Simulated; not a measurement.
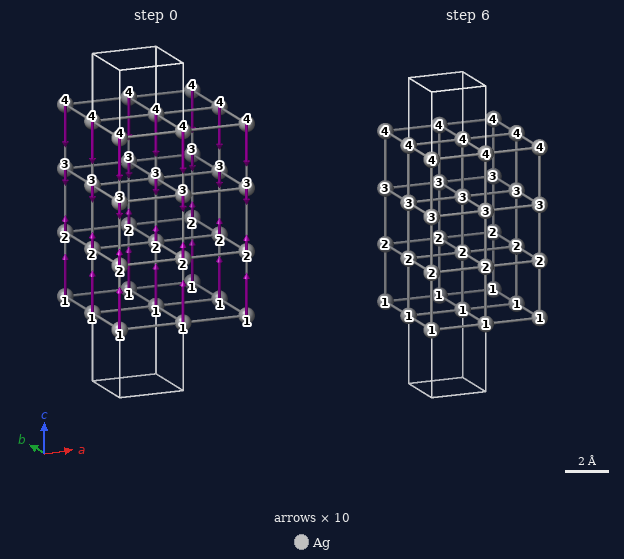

The structure of crystalline Ag (set up in P4/mmm) (coarse preliminary run) before (left) and after (right) a relaxation, at one scale. The purple arrows give the displacements (the part carried along by the change of the cell is left out), 10 times their true length.

The picture is a ball-and-stick view of the cell of the calculation, repeated 2 × 2 × 1 with one cell outlined, seen slightly off an axis.

Case: 6 of 6 Li taken out, relaxed.

These are results of an electronic-structure code, DFT PBE, scalar-relativistic, plane waves, PAW, not measurements.

Input
```yaml
crystal:
  lattice:
    - [3.2310270523, 0.0, 0.0]
    - [0.0, 3.2310270523, 0.0]
    - [0.0, 0.0, 15.8807068383]
  atoms:
    - { symbol: Ag, position: [0.0, 0.0, 0.2071707953] }
    - { symbol: Ag, position: [0.0, 0.0, 0.4029871418] }
    - { symbol: Ag, position: [0.0, 0.0, 0.5970128582] }
    - { symbol: Ag, position: [0.0, 0.0, 0.7928292047] }
basis:
  ecutwfc: 420
kpoints:
  mp_grid: { grid: [6, 6, 2] }
hamiltonian:
  xc: pbe
scf:
  occupations: { method: gaussian, width: 0.1 }
output:
  forces: true
  stress: true
  eigenvalues: true
relax:
  adjacent_minimum: "off"
  f_tol: 0.0325
  max_steps: 70
  cell: { stress_tol: 0.24 }
```

Command:
```bash
dft run input.yaml --threads 2 --pin off --max-ram 5120MiB --backend cpu --events-out ev --progress --plain --runs-dir out
```

What changed between the two?

Answer. The largest moves relative to the cell, 0.21 Å, are those of Ag1 and Ag4. Ag4 goes along −c. The volume changes by −32.5 %, with a = b 3.231 → 2.747 Å (−15.0 %), c 15.881 → 14.826 Å (−6.6 %). Among the contacts that change: Ag1–Ag1 3.231 → 2.747 Å, Ag2–Ag3 3.081 → 2.710 Å, Ag1–Ag2 3.110 → 2.778 Å. The space group stays P4/mmm (No. 123). The energy falls by 1.925 eV per cell of the calculation in 4 accepted moves (6 points after the start). The largest force component goes from 0.4 to 0.018 eV/Å. Pressure: −6.00 GPa at the start and −0.07 GPa at the end. The line search rejected the trial step at point 4 of the run, counted from 0. At 1 point the geometry stayed and the basis and grid were re-selected for the new cell (energy shift of 8.1 meV per cell of the calculation at most each time). The run took 18 s on 2 threads of Intel(R) Xeon(R) 6975P-C (Granite Rapids), with other jobs on the host, peak memory 0.54 GiB.
